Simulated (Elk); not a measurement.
## A series of single points on Si

System: Si (2 atoms in the cell).
Method: Kohn-Sham DFT of a periodic cell, PBEsol, APW+lo converged, no spin polarisation (Elk 11.2.3 (patched build)).

The 7 runs differ only in the geometry, by an even scaling of the cell at fixed fractional positions. The structure derives from a Materials Project entry.

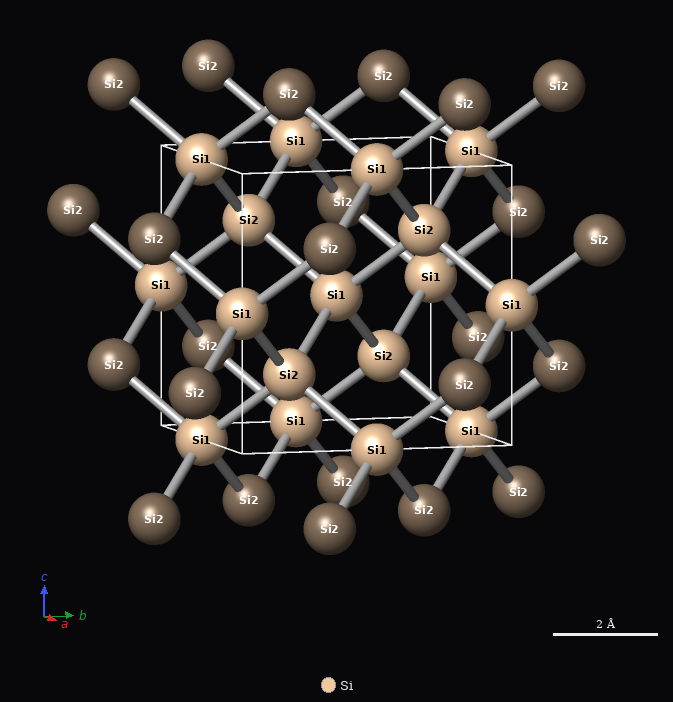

Figure 1. The structure of run 4 (ball-and-stick view of the cell 4 times as large as that of the calculation, set on its symmetry axes, seen slightly off an axis; neighbours outside the cell are drawn fainter; atoms are numbered from 1 in the order of the input). An atom can appear more than once, as a periodic image.

**Input file (elk.in) of run 4**
```
tasks
  0

xctype
  22

rgkmax
  10.0

gmaxvr
  20.0

lmaxapw
  10

lmaxo
  8

nrmtscf
  1.5

nxlo
  2

lorbcnd
  .true.

nempty
  8

epspot
  1e-06

epsengy
  1e-05

maxscl
  120

stype
  3

swidth
  0.001837466

tforce
  .true.

sppath
  './'

avec
  0.00000000000 5.14355329447 5.14355329447
  5.14355329447 0.00000000000 5.14355329447
  5.14355329447 5.14355329447 0.00000000000

atoms
  1
  'Si.in'
  2
  0.5000000000 0.5000000000 0.5000000000   0.000 0.000 0.000
  0.7500000000 0.7500000000 0.7500000000   0.000 0.000 0.000

ngridk
  8 8 8
```

**Species file Si.in of run 4**
```
 'Si'                                       : spsymb
 'silicon'                                  : spname
  -14.0000                                  : spzn
   51196.73458                              : spmass
  0.534522E-06    2.0800    46.0261    400    : rminsp, rmt, rmaxsp, nrmt
   7                                        : nstsp
   1   0   1   2.00000  T                   : nsp, lsp, ksp, occsp, spcore
   2   0   1   2.00000  T
   2   1   1   2.00000  T
   2   1   2   4.00000  T
   3   0   1   2.00000  F
   3   1   1   1.00000  F
   3   1   2   1.00000  F
   1                                        : apword
    0.1500   0  F                           : apwe0, apwdm, apwve
   0                                        : nlx
  3    : nlorb
   0   2                                    : lorbl, lorbord
    0.1500   0  F                           : lorbe0, lorbdm, lorbve
    0.1500   1  F
   1   2                                    : lorbl, lorbord
    0.1500   0  F                           : lorbe0, lorbdm, lorbve
    0.1500   1  F
   2   2
    0.3000   0  F
    0.3000   1  F
```

Command:
```bash
OMP_NUM_THREADS=2 elk
```

Lattice vectors (Å) and fractional positions of run 4:
```
   0.000000    2.721851    2.721851
   2.721851    0.000000    2.721851
   2.721851    2.721851    0.000000
Si  0.500000  0.500000  0.500000
Si  0.750000  0.750000  0.750000
```

Run 5 differs from it as follows:
```diff
-  0.00000000000 5.14355329447 5.14355329447
-  5.14355329447 0.00000000000 5.14355329447
-  5.14355329447 5.14355329447 0.00000000000
+  0.00000000000 5.17761755410 5.17761755410
+  5.17761755410 0.00000000000 5.17761755410
+  5.17761755410 5.17761755410 0.00000000000
```

**Results, with one run withheld**

```tsv
run	volume per atom (Å³)	free energy per atom, from the lowest run given (meV)	gap on the mesh (eV)
1	18.955	19.20	0.42
2	19.358	7.30	0.46
3	19.761	1.09	0.49
4	20.165	0.00	0.52
5	20.568	?	?
6	20.971	11.19	0.58
7	21.375	22.58	0.61
```

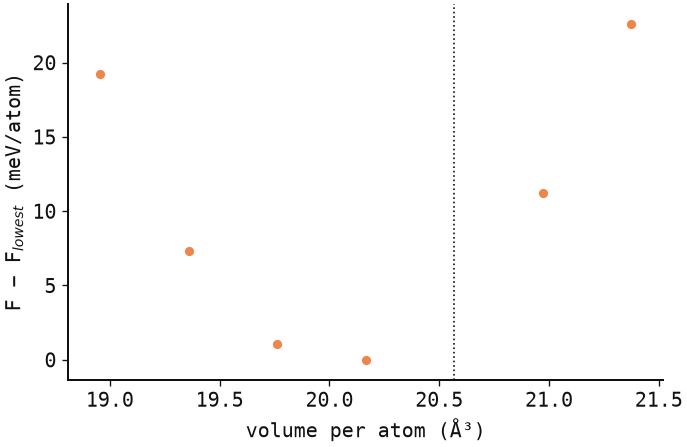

Figure 2. Free energy per atom of the runs given; the dotted line marks run 5.

Estimate the energy of run 5 from the others.

A cubic polynomial in V^(−2/3) (the Birch–Murnaghan form), fitted to the 6 runs given, misses them by at most 0.01 meV per atom. With x = V^(−2/3) − 0.13542 Å⁻², it reads F = −0.17419 − 94.484 x + 7.179e+05 x² + 8.81e+05 x³ (meV per atom). At run 5 it gives 3.53 meV per atom, and the run itself gives 3.52. The fit has its minimum at 20.052 Å³ per atom, where V d²F/dV² gives 93.6 GPa: the bulk modulus at this level, since symmetry fixes the shape and the positions. The gap on the mesh goes, without turning, from 0.42 eV in run 1 to 0.61 eV in run 7; run 5 has 0.55 eV. These are gaps of this functional on this mesh, which can miss the band edges; they aren't the measured gap.

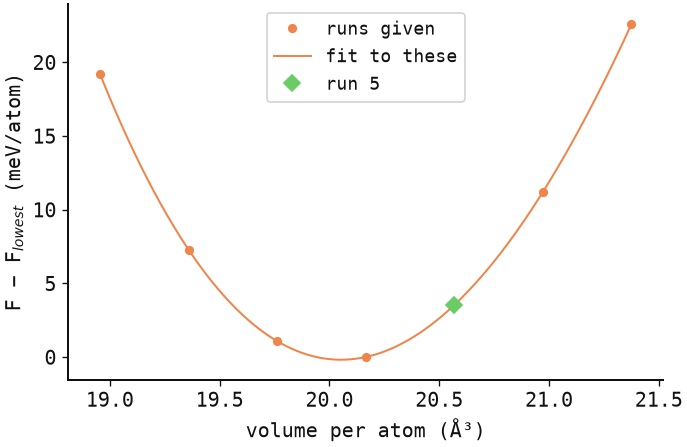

Figure 3. The fit and the withheld run.

**End of the output (run 5)**
```
[...]

Charges :
 core                        :    20.00000000
 valence                     :    8.000000000
 interstitial                :    4.093092496
 muffin-tins (core leakage)
  species : 1 (Si)
   atom 1                    :    11.95345375     (  0.2501246806E-02)
   atom 2                    :    11.95345375     (  0.2501246806E-02)
 total in muffin-tins        :    23.90690750
 total calculated charge     :    27.99502454
 total charge                :    28.00000000
 error                       :   0.4975460579E-02

┌──────────────────────────────┐
│ Self-consistent loop stopped │
└──────────────────────────────┘

Warning : core states of species 1 leak from the muffin-tin :   0.2501246806E-02

Wrote STATE.OUT

Warning : forces can be off the total's slope at a low rgkmax or by a GGA

Forces :
 species :    1 (Si)
  atom :    1
   Hellmann-Feynman          :     0.00000000    0.00000000    0.00000000
   IBS                       :    -0.00000000   -0.00000000   -0.00000000
   total force               :    -0.00000000    0.00000000    0.00000000
   total magnitude           :     0.00000000
  atom :    2
   Hellmann-Feynman          :     0.00000000   -0.00000000    0.00000000
   IBS                       :    -0.00000000    0.00000000   -0.00000000
   total force               :     0.00000000   -0.00000000   -0.00000000
   total magnitude           :     0.00000000
```

Warnings of the run: core states of species 1 leak from the muffin-tin; forces can be off the total's slope: 2 to 8 per cent in diamond at rgkmax 7 and under, 4e-4 Ha/bohr in iron by PBE: check them with a larger rgkmax.

Time and hardware: 7 timed runs behind this (PBEsol equation of state; inputs of 2 atoms) took 38 to 45 s of wall time each (median 41 s), on 2 threads of Arm Neoverse V2. The hosts were shared, so the times are rough.
